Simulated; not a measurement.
# ZnSe: geometry relaxation

System: ZnSe (P4/nmm, 4 atoms in the cell).
Method: DFT PBE, scalar-relativistic, plane waves, PAW, no spin polarisation.

The structure comes from a database or a generator, so it may or may not be a known phase.

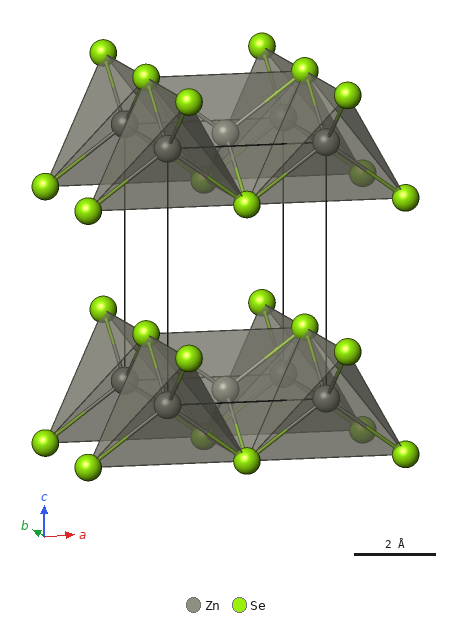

Fig. 1: The structure as given in the input (polyhedral view of the cell of the calculation, seen slightly off an axis; polyhedra are completed across the faces of the cell). An atom can appear more than once, as a periodic image.

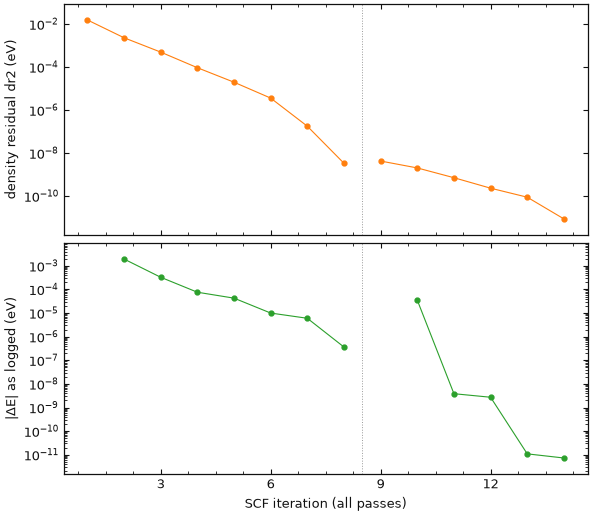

Fig. 2: Convergence of the self-consistent field: density residual dr2 and size of the energy change against the SCF iteration. The dotted lines part the SCF passes of the relaxation: geometry steps, rejected trials and re-solves on a re-selected basis. The passes take 8 and 6 iterations.

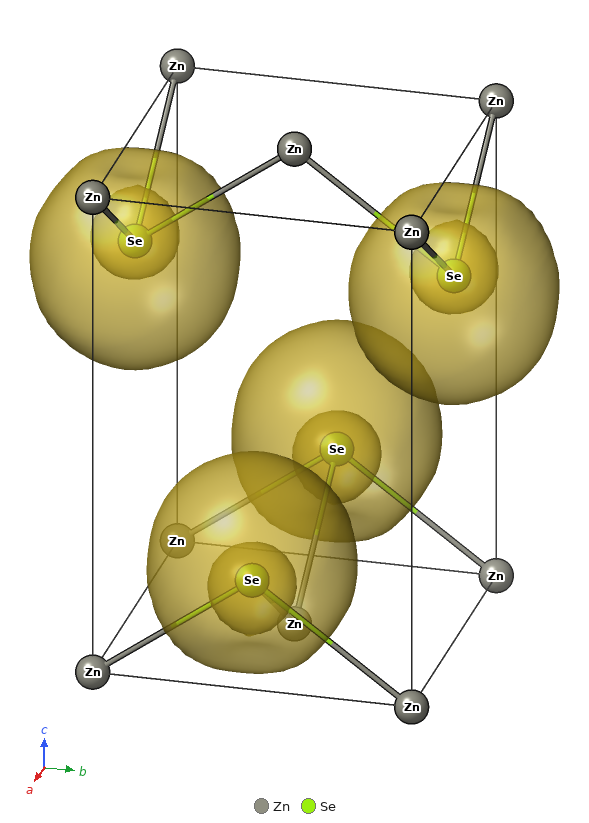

Fig. 3: Isosurface of the electron localisation function at 0.65 (yellow), seen at an oblique angle. Only the valence region is drawn (cores and ρ < 0.01 e/Å³ removed). Sticks mark near contacts. The outline is the cell set on symmetry axes. Profiles from the grid: Zn–Se (2.54 Å): the ELF is about 0.55 at the midpoint. The plotted fields are those of the smooth pseudo-waves, so they aren't physical inside the PAW spheres.

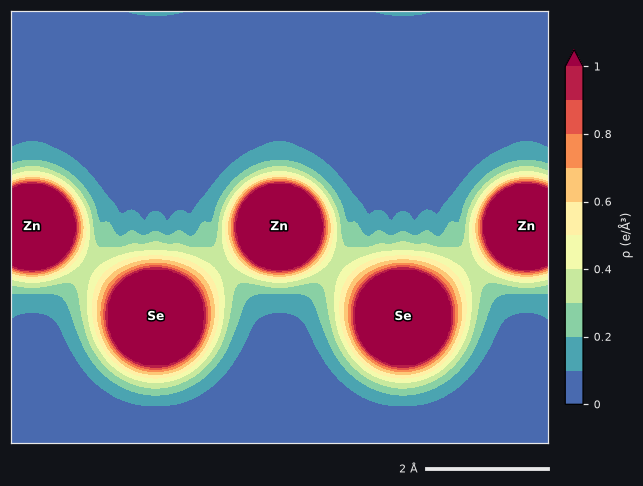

Fig. 4: Valence charge density (pseudo) on the (100) plane of the conventional cell. Zn–Se (2.54 Å): the density is about 0.4 e/Å³ at the midpoint. The density dies away to nearly zero in the voids.

These pictures come from the run below.

### Input
```yaml
crystal:
  lattice:
    - [4.1012917991, 0.0, 0.0]
    - [0.0, 4.1012917991, 0.0]
    - [0.0, 0.0, 6.4758420127]
  atoms:
    - { symbol: Zn, position: [0.0, 0.0, 0.0] }
    - { symbol: Zn, position: [0.5, 0.5, 0.0] }
    - { symbol: Se, position: [0.0, 0.5, 0.2301433435] }
    - { symbol: Se, position: [0.5, 0.0, 0.7698566565] }
basis:
  ecutwfc: 420
kpoints:
  mp_grid: { grid: [8, 8, 4] }
hamiltonian:
  xc: pbe
scf:
  occupations: { method: gaussian, width: 0.02 }
output:
  forces: true
  stress: true
  eigenvalues: true
  write_density: true
  write_potential: true
  elf: true
  volumetric_format: npy
relax:
  adjacent_minimum: "off"
  f_tol: 0.01
  max_steps: 80
  cell: { stress_tol: 0.05 }
```

Launch command:
```bash
dft run input.yaml --threads 1 --pin off --max-ram 2560MiB --backend cpu --events-out ev --progress --plain --runs-dir out
```

### Log
```
Engine: dft, aarch64-unknown-linux-gnu
Pseudopotentials: kind: paw
Pseudopotential: Zn, paw, valence charge 12, recommended cutoff 420 eV (normal), Zn.paw
Pseudopotential: Se, paw, valence charge 16, recommended cutoff 420 eV (normal), Se.paw
Functional definition: PBE
  parameter kappa = 0.804
  parameter beta = 0.06672455060314922
  exchange = pbe_x(kappa = kappa, mu = beta*pi^2/3)
  correlation = pbe_c(beta = beta)
Crystal: 4 atoms, lattice volume = 108.928 Å³
Basis set: ecut = 420 eV, 2133 PW (Γ), exchange–correlation on 60×60×90 points (8 copies of the dense FFT grid, shifted against one another)
Bands: 34, of which v1, the nominal top of the filled ones, is band 28 counted from 1 (27 counted from 0)
Symmetry: 16 space group operations
Space group: P4/nmm (ITA 129), of the structure as read, at distance tolerance 4.8e-5 Å
k-points: 45 of 256
Non-local potential: Zn, projectors of the file, l = 0: 2, l = 1: 2, l = 2: 3, l = 3: 1
Non-local potential: Se, projectors of the file, l = 0: 2, l = 1: 2, l = 2: 3, l = 3: 1
PAW form: soft (Blöchl's): semilocal exchange-correlation on the pseudo side does not see the compensation charge
PAW one-centre angular grid: Zn, 590 points (default); XC on 64 Gauss nodes
PAW one-centre angular grid: Se, 590 points (default); XC on 64 Gauss nodes
Initial density: superposition of atomic densities (neutral atoms: chi_scale 0, normalization atom), corrected by the library's trained network
Initial wavefunctions: pseudopotential atomic-orbital guess
Functional: x = pbe(κ = 0.804, μ = 0.2195149727645171), c = pbe(β = 0.06672455060314922)
SCF iter   1: F=—  HF=-17578.444118 eV  |F-HF|=—  |Δ(HF+E_count)|=         —  Δρ=2.03e-3  dr2=1.55e-2  ethr=1.77e-3  ⟨swp⟩=6.8  Hψ=6849  notcnv=0
preconditioner: auto → Resta (q_TF=auto, 2.442 Å⁻¹)  ε∞=4.9  [insulator: Δε(μ)=2.081 eV  Ē_g=10.783 eV  σ=0.020 eV  W_gap=1.00  n_scr=28 (ndim 8)  ℏωp=21.3 eV  f_vac=0.269  D(μ)=0.00/eV (n_scr^D=0)  ε∞_Penn≈4.9]
SCF iter   2: F=—  HF=-17578.442191 eV  |F-HF|=—  |Δ(HF+E_count)|=   1.93e-3  Δρ=1.01e-3  dr2=2.30e-3  ethr=2.76e-5  ⟨swp⟩=2.0  Hψ=2229  notcnv=0  defer=76
SCF iter   3: F=—  HF=-17578.441865 eV  |F-HF|=—  |Δ(HF+E_count)|=   3.27e-4  Δρ=4.08e-4  dr2=4.95e-4  ethr=4.10e-6  ⟨swp⟩=2.5  Hψ=2597  notcnv=0  defer=76
SCF iter   4: F=—  HF=-17578.441788 eV  |F-HF|=—  |Δ(HF+E_count)|=   7.61e-5  Δρ=2.29e-4  dr2=9.31e-5  ethr=8.85e-7  ⟨swp⟩=2.0  Hψ=2176  notcnv=0  defer=76
SCF iter   5: F=—  HF=-17578.441831 eV  |F-HF|=—  |Δ(HF+E_count)|=   4.27e-5  Δρ=1.17e-4  dr2=1.97e-5  ethr=1.66e-7  ⟨swp⟩=2.0  Hψ=2174  notcnv=0  defer=76
SCF iter   6: F=—  HF=-17578.441841 eV  |F-HF|=—  |Δ(HF+E_count)|=   9.99e-6  Δρ=5.57e-5  dr2=3.60e-6  ethr=3.51e-8  ⟨swp⟩=2.0  Hψ=2182  notcnv=0  defer=76
SCF iter   7: F=—  HF=-17578.441847 eV  |F-HF|=—  |Δ(HF+E_count)|=   6.00e-6  Δρ=1.02e-5  dr2=1.77e-7  ethr=6.43e-9  ⟨swp⟩=2.0  Hψ=2264  notcnv=0  defer=76
SCF iter   8: F=-17578.441848 eV  HF=-17578.441848 eV  |F-HF|=1.18e-8  |Δ(HF+E_count)|=   3.63e-7  Δρ=1.90e-6  dr2=3.34e-9  ethr=1.79e-10  ⟨swp⟩=13.1  Hψ=11152  notcnv=0
SCF 1 converged in 8 iterations: F = -17578.441848 eV  dr2 = 3.34e-9
  greatest PAW one-centre occupation: 1.000 electrons in one spin orbital (limit 2), on the Se atom at site 3 (counted from 0), in its partial waves of l = 2
relax step   1: F+E_penalty+E_count = -17578.44184752 eV  Δ(F+E_penalty+E_count) = +0.000e0 eV  max|allowed force component| = 6.649e-4 eV/Å  Δτ_max = 0.0000 Å  P = +0.005 GPa  Ω = 108.928 Å³  (8 SCF iters, dr2 threshold 1.00e-7 eV, accepted)
Initial density: handed on by an earlier stage of this run
Initial wavefunctions: pseudopotential atomic-orbital guess (no wavefunctions were taken with the density)
iter 1 solved again at ethr=6.04e-7 eV; its pass at ethr=3.10e-3 eV (dr2=3.38e-4 eV) is discarded
SCF iter   1: F=—  HF=-17578.441812 eV  |F-HF|=—  |Δ(HF+E_count)|=         —  Δρ=1.94e-6  dr2=4.25e-9  ethr=6.04e-7  ⟨swp⟩=2.9  Hψ=10163  notcnv=0
eigensolver tolerance schedule: the retry pair's looser diagonalisation over-reported the residual by 79463.36 of it (diagonalisation noise at an unbounded share of the residual, at the tolerance the schedule requests for it); recorded, not acted on — ethr = c·dr2/N_el stays at c = 1.0e-1
preconditioner: auto → Resta (q_TF=auto, 2.442 Å⁻¹)  ε∞=4.9  [insulator: Δε(μ)=2.043 eV  Ē_g=10.808 eV  σ=0.020 eV  W_gap=1.00  n_scr=28 (ndim 8)  ℏωp=21.3 eV  f_vac=0.266  D(μ)=0.00/eV (n_scr^D=0)  ε∞_Penn≈4.9]
SCF iter   2: F=—  HF=-17578.441848 eV  |F-HF|=—  |Δ(HF+E_count)|=   3.51e-5  Δρ=1.36e-6  dr2=2.03e-9  ethr=7.60e-12  ⟨swp⟩=3.7  Hψ=4052  notcnv=0
SCF iter   3: F=—  HF=-17578.441848 eV  |F-HF|=—  |Δ(HF+E_count)|=   3.84e-9  Δρ=7.92e-7  dr2=7.13e-10  ethr=3.62e-12  ⟨swp⟩=2.0  Hψ=2253  notcnv=0
SCF iter   4: F=—  HF=-17578.441848 eV  |F-HF|=—  |Δ(HF+E_count)|=   2.72e-9  Δρ=4.20e-7  dr2=2.32e-10  ethr=1.27e-12  ⟨swp⟩=2.0  Hψ=2340  notcnv=0
SCF iter   5: F=—  HF=-17578.441848 eV  |F-HF|=—  |Δ(HF+E_count)|=  1.09e-11  Δρ=1.87e-7  dr2=8.85e-11  ethr=1.00e-12  ⟨swp⟩=2.0  Hψ=2033  notcnv=0
SCF iter   6: F=-17578.441848 eV  HF=-17578.441848 eV  |F-HF|=3.64e-12  |Δ(HF+E_count)|=  7.28e-12  Δρ=5.61e-8  dr2=8.66e-12  ethr=1.00e-12  ⟨swp⟩=6.0  Hψ=7021  notcnv=0
SCF 2 converged in 6 iterations: F = -17578.441848 eV  dr2 = 8.66e-12
relax step   2: F+E_penalty+E_count = -17578.44184752 eV  Δ(F+E_penalty+E_count) = -1.874e-9 eV  max|allowed force component| = 6.859e-4 eV/Å  Δτ_max = 0.0000 Å  P = +0.005 GPa  Ω = 108.928 Å³  stress off target by 1.81e-2 GPa  SCF on the basis re-selected at this cell (its energy is not comparable with the rows above)  (6 SCF iters)
basis re-selected at this cell: Δ(F+E_penalty+E_count) = -1.874e-9 eV, ΔP = +0.000 GPa vs the last step (what re-selecting the basis moved, of the pressure what is left beyond the Pulay correction that the steps carried, after the strain that the cell walked since its last selection, with what the two solves' SCF thresholds leave and, on support functions, any second-order correction that the steps lacked; it is no measure of the basis error at this ecutwfc). This SCF's stress stands 1.81e-2 GPa from its target on what of the cell is left free (relax.cell.stress_tol is 5.00e-2 GPa) and its largest allowed force component is 6.86e-4 eV/Å (relax.f_tol is 1.00e-2 eV/Å): within both
SCF converged after 6 iterations
Free energy (F): -17578.441848 eV
Harris-Foulkes:  -17578.441848 eV  (|F-HF|=3.64e-12)
Internal energy: -17578.441848 eV  (E = F + TS)
E sigma→0 (E₀):  -17578.441848 eV
Fermi energy:    5.532583 eV
--- Per-component energies (eV) ---
  E_band       = -879.710630
  E_kinetic    = 497.571939
  E_local      = -10667.732387  (includes V_loc(G=0)·N_el)
  E_nonlocal   = 38.494978
  E_hartree    = 4954.882375
  E_xc         = -481.649954
  E_vxc        = -298.686838  (∫ρ·V_xc dr)
  E_paw        = -7480.187558  (= ΣΔE_a)
  E_vpaw       = -359.121253  (= ΣTr[D̂ρ^β])
  E_aug_tail   = -0.001917  (compensation charges beyond the density's cutoff)
  E_ewald      = -4439.819323
  E_smearing   = -0.000000  (= −TS)
  E_closure    = -0.000000  (closes the sum)
  Σ components = -17578.441848   (vs F -17578.441848, Δ=0.00e0)
--- Forces (eV/Å), atoms counted from 1 ---
  atom   1  Zn     0.00000000     0.00000000     0.00000000
  atom   2  Zn     0.00000000     0.00000000     0.00000000
  atom   3  Se     0.00000000     0.00000000    -0.00068593
  atom   4  Se     0.00000000     0.00000000     0.00068593
  max |Σ_I F_I| component: 6.51e-19 eV/Å
--- Stress (GPa, compression-positive) ---
       -0.001857       0.000000       0.000000
        0.000000      -0.001857       0.000000
        0.000000       0.000000       0.018143
  P = ⅓ Tr σ = 0.0048 GPa (0.048 kbar)
--- Band table (eV; the first three rows and the last of 45) ---
  k-point 0: bands = ["-42.0849", "-42.0848", "-42.0833", "-42.0833", "-42.0832", "-42.0832", "-42.0814", "-42.0813", "-42.0802", "-42.0802", "-8.2990", "-7.4417", "-2.1374", "-2.1173", "-2.0554", "-2.0554", "-2.0036", "-1.6608", "-1.6608", "-1.5383", "-1.4751", "-1.2609", "0.5632", "2.4722", "2.4722", "4.4190", "4.5112", "4.5112", "6.5539", "6.6245", "7.6862", "10.2569", "10.5695", "10.5695"]
  k-point 1: bands = ["-42.0849", "-42.0848", "-42.0833", "-42.0833", "-42.0832", "-42.0832", "-42.0814", "-42.0813", "-42.0802", "-42.0802", "-8.2714", "-7.4801", "-2.1374", "-2.1053", "-2.0565", "-2.0565", "-2.0228", "-1.6605", "-1.6605", "-1.5380", "-1.4751", "-1.2609", "0.6914", "2.5048", "2.5048", "3.9504", "4.4420", "4.4420", "6.5779", "7.2799", "7.8055", "10.1002", "10.7507", "10.7507"]
  k-point 2: bands = ["-42.0849", "-42.0848", "-42.0833", "-42.0833", "-42.0832", "-42.0832", "-42.0814", "-42.0813", "-42.0802", "-42.0802", "-8.2410", "-7.5212", "-2.1374", "-2.0839", "-2.0576", "-2.0576", "-2.0510", "-1.6603", "-1.6603", "-1.5377", "-1.4751", "-1.2609", "0.8362", "2.5393", "2.5393", "3.5713", "4.3720", "4.3720", "6.6028", "7.8827", "7.9679", "9.9557", "10.9536", "10.9536"]
  k-point 44: bands = ["-42.0845", "-42.0845", "-42.0834", "-42.0834", "-42.0832", "-42.0832", "-42.0814", "-42.0814", "-42.0801", "-42.0801", "-7.3721", "-7.3721", "-2.1976", "-2.1976", "-1.7737", "-1.7737", "-1.6560", "-1.6560", "-1.6415", "-1.6415", "-1.5558", "-1.5558", "0.4635", "0.4635", "2.2426", "2.2426", "2.2646", "2.2646", "9.0028", "9.0028", "9.2346", "9.2346", "12.6303", "12.6303"]
--- Relaxed structure (1 steps of the walk, 1 accepted, 1 SCFs on fresh bases) ---
  F+E_penalty+E_count = -17578.44184752 eV   max|allowed force component| = 6.859e-4 eV/Å   (the final SCF, on the basis selected at the relaxed cell)
  cell:  # Å, volume = 108.9275 Å³
    - [4.1012917991, 0.0, 0.0]
    - [0.0, 4.1012917991, 0.0]
    - [0.0, 0.0, 6.4758420127]
  atoms:
    - { symbol: Zn, position: [0.0, 0.0, 0.0] }
    - { symbol: Zn, position: [0.5, 0.5, 0.0] }
    - { symbol: Se, position: [0.0, 0.5, 0.2301433435] }
    - { symbol: Se, position: [0.5, 0.0, 0.7698566565] }
```

### Trajectory as extended XYZ (Å, eV, eV/Å), 2 frames, from step=1 to step=2
```
4
Lattice="4.1013 0.0000 0.0000 0.0000 4.1013 0.0000 0.0000 0.0000 6.4758" Properties=species:S:1:pos:R:3:forces:R:3 step=1 energy=-17578.44185 pressure_GPa=0.00
Zn    0.0000    0.0000    0.0000    0.0000   0.0000   0.0000
Zn    2.0506    2.0506    0.0000    0.0000   0.0000   0.0000
Se    0.0000    2.0506    1.4904    0.0000   0.0000  -0.0007
Se    2.0506    0.0000    4.9855    0.0000   0.0000   0.0007
4
Lattice="4.1013 0.0000 0.0000 0.0000 4.1013 0.0000 0.0000 0.0000 6.4758" Properties=species:S:1:pos:R:3:forces:R:3 step=2 energy=-17578.44185 pressure_GPa=0.00
Zn    0.0000    0.0000    0.0000    0.0000   0.0000   0.0000
Zn    2.0506    2.0506    0.0000    0.0000   0.0000   0.0000
Se    0.0000    2.0506    1.4904    0.0000   0.0000  -0.0007
Se    2.0506    0.0000    4.9855    0.0000   0.0000   0.0007
```

### Key numbers

| quantity | value |
| --- | --- |
| outcome | converged |
| space group (tolerance 0.01 Å) | P4/nmm (129) |
| electrons treated | 56 |
| free energy | −17578.4418 eV |
| Fermi energy | 5.533 eV |
| gap on the k-point mesh | 2.04 eV |
| pressure | 0.00 GPa |
| final volume | 108.93 Å³ |
| largest force (length of the vector) at the end | 0.001 eV/Å |
| final cell | a = 4.101 Å, b = 4.101 Å, c = 6.476 Å, α = 90.00°, β = 90.00°, γ = 90.00° |
| hardware | 1 thread of Arm Neoverse V1, 24 GiB of memory available, shared host |
| wall time | 25 s |
| peak memory | 0.44 GiB |
